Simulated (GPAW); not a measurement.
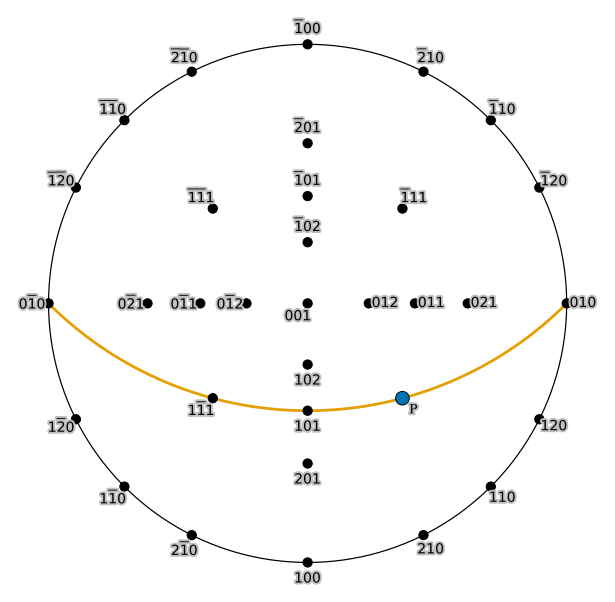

For SnS, an entry of the Crystallography Open Database, as set up for an electronic-structure calculation: stereographic projection of plane normals (upper hemisphere) centred on (0 0 1). Symmetry computed with spglib at a tolerance of 0.002 Å; standard conventional cell.

a = 5.800 Å, b = 5.800 Å, c = 5.800 Å, α = 90.00°, β = 90.00°, γ = 90.00°.

> Index the pole marked P.

P is (1 1 1), 54.7° from the centre.

> Which zone does the coloured great circle trace?

The zone [1 0 −1]: its poles satisfy h − l = 0.

> What is the angle between the normals of (1 −1 1) and (−2 0 1), and what are their d_hkl = 1/|g|?

105.0°; d = 3.349 Å and 2.594 Å.

Cost: a run of the PBE single point behind this (2 atoms in its input) took 22 s (wall time) on one thread of Intel Xeon Platinum 8259CL (Skylake/Cascade Lake). The host was shared with other jobs.
